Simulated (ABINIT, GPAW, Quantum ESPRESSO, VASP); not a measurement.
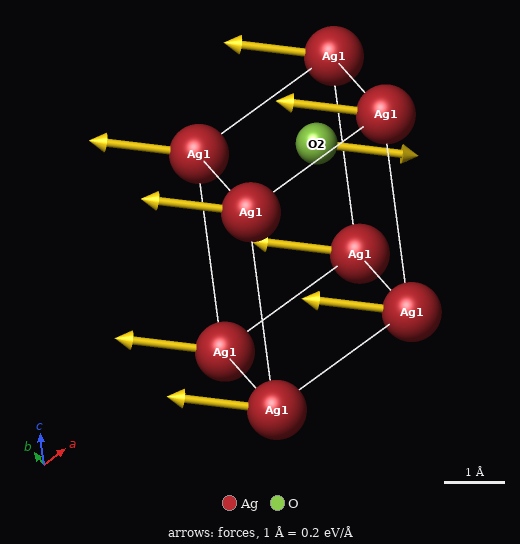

AgO (2 atoms) with its atoms moved off their places at random, by some hundredths of an ångström. The arrows are the forces from ABINIT (JTH PAW PBE v2.0). The parent cell is a structure as deposited in the Crystallography Open Database.

```
Ag O
1.0
     0.00000    2.40800    2.40800
     2.40800    0.00000    2.40800
     2.40800    2.40800    0.00000
Ag O
1 1
Direct
  0.01559 0.98792 0.98728
  0.74826 0.74393 0.74886
```

The same cell was run in four programs or potential sets. Alike in all runs: functional PBE; k mesh 10 × 10 × 10 on the run's cell of 2 atoms; occupations fermi-dirac, width 0.05 eV; no spin polarisation; no spin-orbit coupling. The table gives the Cartesian components of the force on Ag1; with the net force removed, that on O2 is equal and opposite.

```tsv
program	Fx on Ag1 (eV/Å)	Fy on Ag1 (eV/Å)	Fz on Ag1 (eV/Å)
ABINIT (JTH PAW PBE v2.0)	0.204	-0.122	-0.153
GPAW (PAW data 1.2.1)	?	?	?
Quantum ESPRESSO (SSSP 1.3 efficiency)	0.211	-0.125	-0.156
VASP (PBE potentials, release 64 Ag, O)	0.200	-0.121	-0.149
```

**What does GPAW (PAW data 1.2.1) give?**

(0.197, -0.121, -0.148) eV/Å on Ag1. The medians of the other rows are 0.204, -0.122, -0.153 eV/Å.

**How well do the programs agree?**

The size of the force spans 0.275 to 0.291 eV/Å. Against the median force vectors, the rows deviate by 0.004 eV/Å rms as a rule, and Quantum ESPRESSO (SSSP 1.3 efficiency) most, by 0.011 eV/Å. With one functional throughout, the spread comes from potentials, basis sets and numerical settings. Deviations count direction as well as size.

Caveat: an odd number of electrons without spin polarisation forces a metal, and a magnetic or distorted state may lie lower.

Wall time of the runs with 2 atoms in the input: PBE single point in Quantum ESPRESSO, 97 s on one thread. They ran on various Arm Neoverse and Intel Xeon processors. The hosts were shared with other jobs. The version of Quantum ESPRESSO was 7.5.
